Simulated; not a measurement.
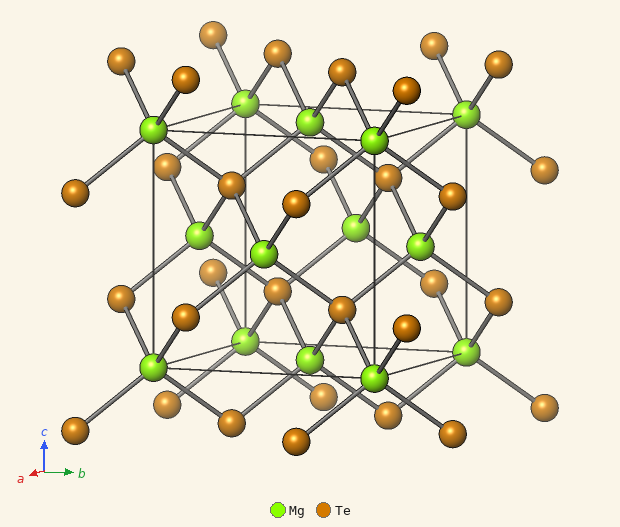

MgTe (space group F-43m, No. 216): the input geometry of an electronic-structure calculation (not necessarily at equilibrium).

Bonds are taken as Mg–Te below 3.1 Å. Atoms with one bond or none are removed and atoms with two bonds are replaced by edges, until no such atom is left.

> What kind of net remains, and which atoms are its nodes?

A uninodal 4-connected, three-periodic net: Mg and Te are 4-connected nodes.

> Name the underlying net.

It is the dia net, known from diamond, zinc blende and cristobalite.

> Is the net interpenetrated?

It is a single net, without interpenetration.

> How many nodes does the smallest cycle have?

Six.

> Give the point symbol of each node (shortest cycle at each angle).

Mg and Te: 6⁶.

Time and hardware: the LDA single point behind this (2 atoms in its input) took 2.4 s of wall time on one thread (processor not recorded). The program was a development build.
